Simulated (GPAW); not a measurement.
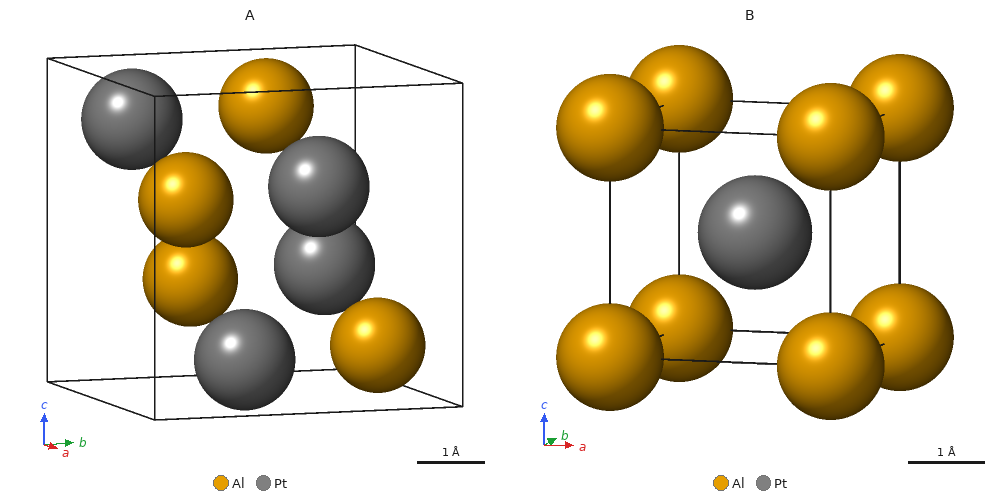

Two structures of AlPt, each relaxed (cell and atoms) at zero pressure; conventional cells in solid outline, small ones repeated, each panel with its own scale. Alike in all runs: GPAW 26.7.0; functional PBEsol; potentials PAW data sets generated in the run's folder for this functional; cutoff 600 eV; occupations fermi-dirac, width 0.05 eV; no spin polarisation; no spin-orbit coupling.

**Name the structure in each panel.**

A: 8 atoms a cell on a primitive cubic lattice, P2₁3; B: caesium chloride (CsCl, B2) type, Pm-3m.

**Which of these is lowest in energy, and how far above it do the others lie?**

A, then B (+120 meV/atom), static energies at zero smearing.

**Collect the results in a table.**

| panel | space group | E − E(lowest) (meV/atom) | volume (Å³/atom) |
| --- | --- | --- | --- |
| A | P2₁3 | 0 | 14.5 |
| B | Pm-3m | 120 | 14.4 |

The starts are database entries or structure types tried for this composition, and the most stable form need not be among them.

Caveat: the grids may change between steps; spin-orbit coupling is left out, which matters for Pt, if less for volumes and forces than for levels.

Timing: of two timed runs behind this (PBEsol cell relaxation; inputs of 2 to 8 atoms), the shorter took 23 s of wall time and the longer 3.4 min, on one thread of Arm Neoverse V2 or Intel Xeon 6975P-C (Granite Rapids). The hosts were shared with other jobs.
